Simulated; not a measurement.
```
Sn O
1.0
     3.23734    1.86908    4.29084
    -3.23734    1.86908    4.29084
     0.00000   -3.73816    4.29084
Sn O
4 8
Direct
  0.86477 0.86478 0.86478
  0.36480 0.36479 0.86479
  0.36480 0.86479 0.36479
  0.86478 0.36479 0.36479
  0.09659 0.63346 0.63346
  0.59658 0.13349 0.63346
  0.59658 0.63346 0.13349
  0.63300 0.59611 0.59611
  0.09659 0.13348 0.13348
  0.13301 0.09608 0.59612
  0.13301 0.59612 0.09608
  0.63296 0.09609 0.09609
```

Space group C2/m (the run itself found Cm); a cell that goes back to a database of computed crystals (as listed there, or changed since), not necessarily the ambient phase; not relaxed (largest force 1.8 eV/Å); computed pressure about 3 GPa in this cell; PAW files of the earlier set (soft_1).

Theory: DFT PBE+D3(BJ), scalar-relativistic, plane waves, PAW.

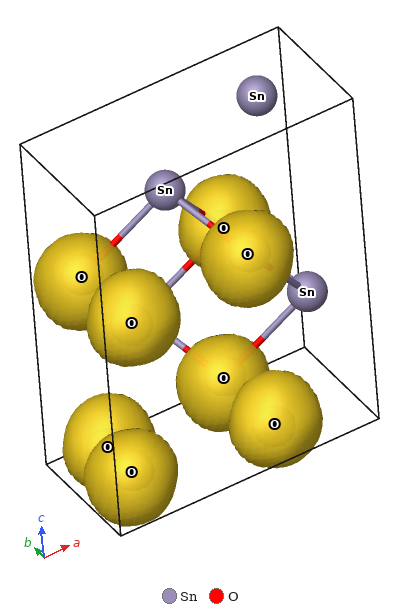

SnO2. Isosurface of the electron localisation function at 0.7 (yellow), seen slightly off an axis. Only the valence region is drawn (cores and ρ < 0.01 e/Å³ removed). Sticks mark near contacts.

In a PAW calculation such maps are meaningful between the atoms, not at the nuclei.

Describe the localisation domains.

The ELF exceeds this value in eight regions wrapped around O (the valence shell of each), counted in one cell of 12 atoms. Regions shared between cells count once. Profiles from the grid: Sn–O (1.99 Å): the ELF peaks at about 0.80 in the valence shell of O, 0.6 Å from its nucleus, and is about 0.30 at the midpoint. Sn–O (2.18 Å): the ELF peaks at about 0.80 in the valence shell of O, 0.6 Å from its nucleus, and is about 0.25 at the midpoint: no shared electron pair shows on this line.

Timing: a run of the PBE+D3(BJ) single point behind this (12 atoms in its input) took 14 s on 4 threads of Intel Xeon 6975P-C (Granite Rapids), with a peak memory of 1 GiB. Command: `dft run input.yaml --threads 4 --pin off --max-ram 8192MiB --backend cpu --events-out ev --progress --plain --runs-dir out`. The host was shared with other jobs. The program was a development build.
